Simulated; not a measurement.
**LiMg: one change and its effect**

System: LiMg (2 atoms in the cell).
Method of run A: Kohn-Sham DFT of a periodic cell, PBEsol with D3(BJ), built-in PAW, no spin polarisation.

The structure derives from a Materials Project entry. Text and figures count atoms from 1; the logs count them from 0 in places.

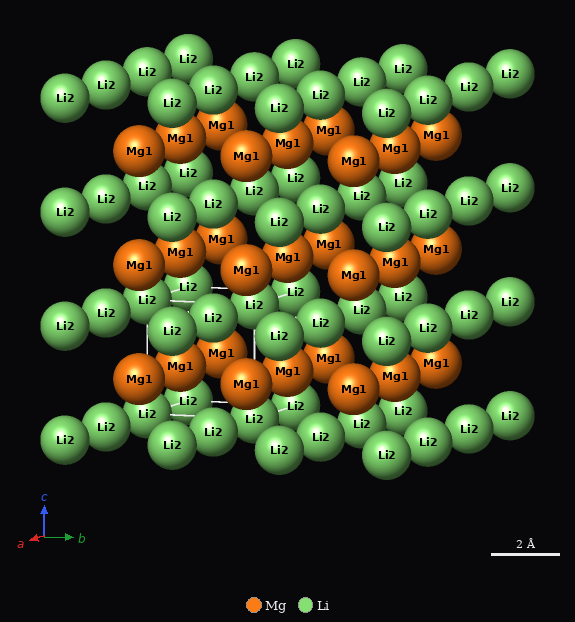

Fig. 1: The structure as given in the input (spheres-only view of the cell of the calculation, repeated 3 × 3 × 3, seen slightly off an axis; atoms are numbered from 1 in the order of the input). An atom can appear more than once, as a periodic image.

The input, run A:
```yaml
crystal:
  lattice:
    - [3.415326, 0.0, 0.0]
    - [0.0, 3.415326, 0.0]
    - [0.0, 0.0, 3.415326]
  atoms:
    - { symbol: Mg, position: [0.5, 0.5, 0.5] }
    - { symbol: Li, position: [0.0, 0.0, 0.0] }
hamiltonian:
  xc: pbesol
  pseudopotentials: { kind: paw }
  dispersion: d3bj
kpoints:
  mp_grid: { grid: [8, 8, 8] }
scf:
  occupations: { method: fermi_dirac, width: 0.05 }
output:
  forces: true
  stress: true
  eigenvalues: true
  write_density: true
  write_potential: true
  elf: true
  volumetric_format: npy
relax:
  f_tol: 0.01
  max_steps: 40
  cell: { stress_tol: 0.05 }
```

Launched with:
```bash
dft run input.yaml --threads 2 --pin off --max-ram 5632MiB --backend cpu --events-out ev --progress --plain --runs-dir out
```

Hardware: 2 threads of Intel Xeon @ 2.50GHz (Skylake/Cascade Lake), 16 GiB of memory available, shared host.

Output, shortened to warnings, some set-up lines, iterations and results (run A):
```
Basis set: ecut = 420 eV, 751 PW (Γ), exchange–correlation on 48×48×48 points (8 copies of the dense FFT grid, shifted against one another)
Symmetry: 48 space group operations
k-points: 35 of 512
Initial density: superposition of atomic densities (neutral atoms: chi_scale 0, normalization atom), corrected by the library's trained network
[...]
SCF iter   1: F=—  HF=-2115.619816 eV  |F-HF|=—  |Δ(HF+E_count)|=         —  Δρ=1.71e-3  dr2=5.70e-4  ethr=1.77e-3  ⟨swp⟩=5.3  Hψ=2323  notcnv=0
SCF iter   2: F=—  HF=-2115.618610 eV  |F-HF|=—  |Δ(HF+E_count)|=   1.21e-3  Δρ=6.02e-4  dr2=7.77e-5  ethr=4.38e-6  ⟨swp⟩=3.0  Hψ=924  notcnv=0
SCF iter   3: F=—  HF=-2115.618477 eV  |F-HF|=—  |Δ(HF+E_count)|=   1.34e-4  Δρ=9.28e-5  dr2=1.29e-6  ethr=5.98e-7  ⟨swp⟩=2.0  Hψ=601  notcnv=0  defer=1
SCF iter   4: F=—  HF=-2115.618453 eV  |F-HF|=—  |Δ(HF+E_count)|=   2.38e-5  Δρ=7.88e-5  dr2=7.98e-7  ethr=9.93e-9  ⟨swp⟩=2.0  Hψ=602  notcnv=0  defer=1
SCF iter   5: F=—  HF=-2115.618452 eV  |F-HF|=—  |Δ(HF+E_count)|=   9.27e-7  Δρ=3.52e-5  dr2=1.56e-7  ethr=6.14e-9  ⟨swp⟩=2.0  Hψ=553  notcnv=0  defer=1
[... 15 lines ...]
SCF iter   2: F=—  HF=-2115.636012 eV  |F-HF|=—  |Δ(HF+E_count)|=   3.99e-5  Δρ=8.59e-6  dr2=4.73e-9  ethr=1.41e-10  ⟨swp⟩=2.0  Hψ=613  notcnv=0
SCF iter   3: F=—  HF=-2115.636012 eV  |F-HF|=—  |Δ(HF+E_count)|=   1.03e-8  Δρ=5.69e-7  dr2=3.30e-11  ethr=3.64e-11  ⟨swp⟩=2.1  Hψ=577  notcnv=0
SCF iter   4: F=-2115.636012 eV  HF=-2115.636012 eV  |F-HF|=1.82e-12  |Δ(HF+E_count)|=  3.41e-11  Δρ=7.54e-8  dr2=3.81e-13  ethr=1.00e-12  ⟨swp⟩=5.1  Hψ=1336  notcnv=0
SCF 4 converged in 4 iterations: F = -2115.636012 eV  dr2 = 3.81e-13
relax step   4: F+E_penalty+E_count = -2115.63601159 eV  Δ(F+E_penalty+E_count) = +7.243e-5 eV  max|allowed force component| = 9.460e-30 eV/Å  Δτ_max = 0.0000 Å  P = +0.008 …
basis re-selected at this cell: Δ(F+E_penalty+E_count) = +7.243e-5 eV, ΔP = +0.001 GPa vs the last step (what re-selecting the basis moved, of the pressure what is left beyond the Pulay correction that the steps carried, after the strain that the cell walked since its last selection, with what the …
SCF converged after 4 iterations
Free energy (F): -2115.636012 eV
Harris-Foulkes:  -2115.636012 eV  (|F-HF|=1.82e-12)
Internal energy: -2115.629982 eV  (E = F + TS)
E sigma→0 (E₀):  -2115.632997 eV
Entropy (-TS):   -0.006029 eV (-3.015 meV/atom)
Fermi energy:    4.105398 eV
--- Per-component energies (eV) ---
  E_band       = -447.267773
  E_kinetic    = 97.221012
  E_local      = -1809.457629  (includes V_loc(G=0)·N_el)
  E_nonlocal   = 63.334134
  E_hartree    = 645.060789
  E_xc         = -38.678377
  E_vxc        = -50.154841  (∫ρ·V_xc dr)
  E_paw        = -300.796497  (= ΣΔE_a)
  E_vpaw       = -38.332028  (= ΣTr[D̂ρ^β])
  E_aug_tail   = -0.000000  (compensation charges beyond the density's cutoff)
  E_ewald      = -771.898730
  E_disp       = -0.473547  (pairwise vdW)
  E_core_change = 0.058862  (= ΣΔE_core)
  E_smearing   = -0.006029  (= −TS)
  E_closure    = -0.000000  (closes the sum)
  Σ components = -2115.636012   (vs F -2115.636012, Δ=0.00e0)
--- Forces (eV/Å), atoms counted from 1 ---
  atom   1  Mg    -0.00000000    -0.00000000    -0.00000000
  atom   2  Li    -0.00000000    -0.00000000     0.00000000
  max |Σ_I F_I| component: 1.89e-29 eV/Å
--- Stress (GPa, compression-positive) ---
        0.008490       0.000000       0.000000
        0.000000       0.008490       0.000000
        0.000000       0.000000       0.008490
  P = ⅓ Tr σ = 0.0085 GPa (0.085 kbar)
--- Relaxed structure (3 steps of the walk, 3 accepted, 1 SCFs on fresh bases) ---
  F+E_penalty+E_count = -2115.63601159 eV   max|allowed force component| = 9.460e-30 eV/Å   (the final SCF, on the basis selected at the relaxed cell)
  cell:  # Å, volume = 37.0408 Å³
    - [3.3334477084391385, 3.7716128077583363e-34, 8.987673073807101e-34]
    - [3.7716128077583363e-34, 3.3334477084391385, 0.0]
    - [6.4197664812907865e-34, 0.0, 3.3334477084391385]
  atoms:
    - { symbol: Mg, position: [0.5, 0.5, 0.5] }
    - { symbol: Li, position: [-8.646590637007841e-34, 5.128714156147967e-47, -7.518774466965848e-35] }
```

For run B the input was changed thus:
```diff
-  dispersion: d3bj
```

How does run B compare with run A?

The total energies belong to different models, so their difference says nothing on which is more stable or more accurate. The volume per atom goes from 18.52 to 19.88 Å³. The SCF takes 13 iterations over all geometry steps against 17.

Output, shortened to warnings, some set-up lines, iterations and results (run B):
```
Basis set: ecut = 420 eV, 751 PW (Γ), exchange–correlation on 48×48×48 points (8 copies of the dense FFT grid, shifted against one another)
Symmetry: 48 space group operations
k-points: 35 of 512
Initial density: superposition of atomic densities (neutral atoms: chi_scale 0, normalization atom), corrected by the library's trained network
[...]
SCF iter   1: F=—  HF=-2115.180896 eV  |F-HF|=—  |Δ(HF+E_count)|=         —  Δρ=1.71e-3  dr2=5.70e-4  ethr=1.77e-3  ⟨swp⟩=5.3  Hψ=2323  notcnv=0
SCF iter   2: F=—  HF=-2115.179691 eV  |F-HF|=—  |Δ(HF+E_count)|=   1.21e-3  Δρ=6.02e-4  dr2=7.77e-5  ethr=4.38e-6  ⟨swp⟩=3.0  Hψ=924  notcnv=0
SCF iter   3: F=—  HF=-2115.179557 eV  |F-HF|=—  |Δ(HF+E_count)|=   1.34e-4  Δρ=9.28e-5  dr2=1.29e-6  ethr=5.98e-7  ⟨swp⟩=2.0  Hψ=601  notcnv=0  defer=1
SCF iter   4: F=—  HF=-2115.179533 eV  |F-HF|=—  |Δ(HF+E_count)|=   2.38e-5  Δρ=7.88e-5  dr2=7.98e-7  ethr=9.93e-9  ⟨swp⟩=2.0  Hψ=602  notcnv=0  defer=1
SCF iter   5: F=—  HF=-2115.179532 eV  |F-HF|=—  |Δ(HF+E_count)|=   9.27e-7  Δρ=3.52e-5  dr2=1.56e-7  ethr=6.14e-9  ⟨swp⟩=2.0  Hψ=553  notcnv=0  defer=1
[... 9 lines ...]
SCF iter   2: F=—  HF=-2115.179549 eV  |F-HF|=—  |Δ(HF+E_count)|=   2.29e-5  Δρ=5.39e-7  dr2=5.75e-11  ethr=7.40e-12  ⟨swp⟩=2.7  Hψ=681  notcnv=0
SCF iter   3: F=—  HF=-2115.179549 eV  |F-HF|=—  |Δ(HF+E_count)|=  1.50e-10  Δρ=2.04e-7  dr2=9.69e-12  ethr=1.00e-12  ⟨swp⟩=5.9  Hψ=1752  notcnv=0
SCF iter   4: F=-2115.179549 eV  HF=-2115.179549 eV  |F-HF|=9.09e-13  |Δ(HF+E_count)|=  1.68e-11  Δρ=4.16e-8  dr2=2.69e-13  ethr=1.00e-12  ⟨swp⟩=4.9  Hψ=1247  notcnv=0
SCF 3 converged in 4 iterations: F = -2115.179549 eV  dr2 = 2.69e-13
relax step   3: F+E_penalty+E_count = -2115.17954940 eV  Δ(F+E_penalty+E_count) = +1.387e-6 eV  max|allowed force component| = 6.336e-30 eV/Å  Δτ_max = 0.0000 Å  P = -0.002 …
basis re-selected at this cell: Δ(F+E_penalty+E_count) = +1.387e-6 eV, ΔP = +0.000 GPa vs the last step (what re-selecting the basis moved, of the pressure what is left beyond the Pulay correction that the steps carried, after the strain that the cell walked since its last selection, with what the …
SCF converged after 4 iterations
Free energy (F): -2115.179549 eV
Harris-Foulkes:  -2115.179549 eV  (|F-HF|=9.09e-13)
Internal energy: -2115.173655 eV  (E = F + TS)
E sigma→0 (E₀):  -2115.176602 eV
Entropy (-TS):   -0.005894 eV (-2.947 meV/atom)
Fermi energy:    3.683510 eV
--- Per-component energies (eV) ---
  E_band       = -454.051057
  E_kinetic    = 96.455541
  E_local      = -1838.124834  (includes V_loc(G=0)·N_el)
  E_nonlocal   = 63.289398
  E_hartree    = 656.306134
  E_xc         = -38.256783
  E_vxc        = -49.593919  (∫ρ·V_xc dr)
  E_paw        = -300.954295  (= ΣΔE_a)
  E_vpaw       = -38.689540  (= ΣTr[D̂ρ^β])
  E_aug_tail   = 0.000017  (compensation charges beyond the density's cutoff)
  E_ewald      = -753.947695
  E_core_change = 0.058862  (= ΣΔE_core)
  E_smearing   = -0.005894  (= −TS)
  E_closure    = 0.000000  (closes the sum)
  Σ components = -2115.179549   (vs F -2115.179549, Δ=0.00e0)
--- Forces (eV/Å), atoms counted from 1 ---
  atom   1  Mg     0.00000000    -0.00000000     0.00000000
  atom   2  Li    -0.00000000     0.00000000    -0.00000000
  max |Σ_I F_I| component: 1.26e-29 eV/Å
--- Stress (GPa, compression-positive) ---
       -0.002196      -0.000000      -0.000000
       -0.000000      -0.002196       0.000000
       -0.000000       0.000000      -0.002196
  P = ⅓ Tr σ = -0.0022 GPa (-0.022 kbar)
--- Relaxed structure (2 steps of the walk, 2 accepted, 1 SCFs on fresh bases) ---
  F+E_penalty+E_count = -2115.17954940 eV   max|allowed force component| = 6.336e-30 eV/Å   (the final SCF, on the basis selected at the relaxed cell)
  cell:  # Å, volume = 39.7501 Å³
    - [3.4128150658315564, 1.554787194687612e-35, 0.0]
    - [1.554787194687612e-35, 3.4128150658315564, -4.012354050806741e-36]
    - [0.0, -4.012354050806741e-36, 3.4128150658315564]
  atoms:
    - { symbol: Mg, position: [0.5, 0.5, 0.5] }
    - { symbol: Li, position: [-2.937021276158367e-35, -3.569107313010059e-86, -1.174808510463347e-36] }
```

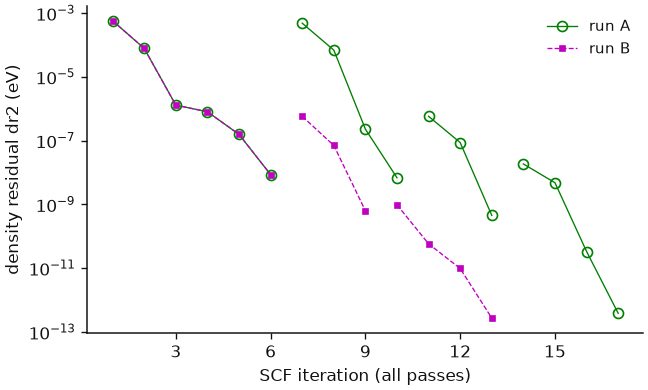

Fig. 2: Convergence of the two runs: density residual dr2 against the SCF iteration. A break in a curve parts two SCF passes. Run A takes 17 iterations in all, and run B takes 13.

The two runs side by side:

| quantity | run A | run B |
| --- | --- | --- |
| outcome | converged | converged |
| free energy per atom (eV) | −1057.8180 | −1057.5898 |
| energy per atom, smearing taken to zero (eV) | −1057.8165 | −1057.5883 |
| gap on the mesh (eV) | 0.00 | 0.00 |
| pressure (GPa) | 0.01 | 0.00 |
| volume per atom (Å³) | 18.52 | 19.88 |
| largest force (eV/Å) | 0.000 | 0.000 |
| SCF iterations | 17 | 13 |
| irreducible k-points | 35 | 35 |
| wall time (shared host) | 2.4 s | 2 s |
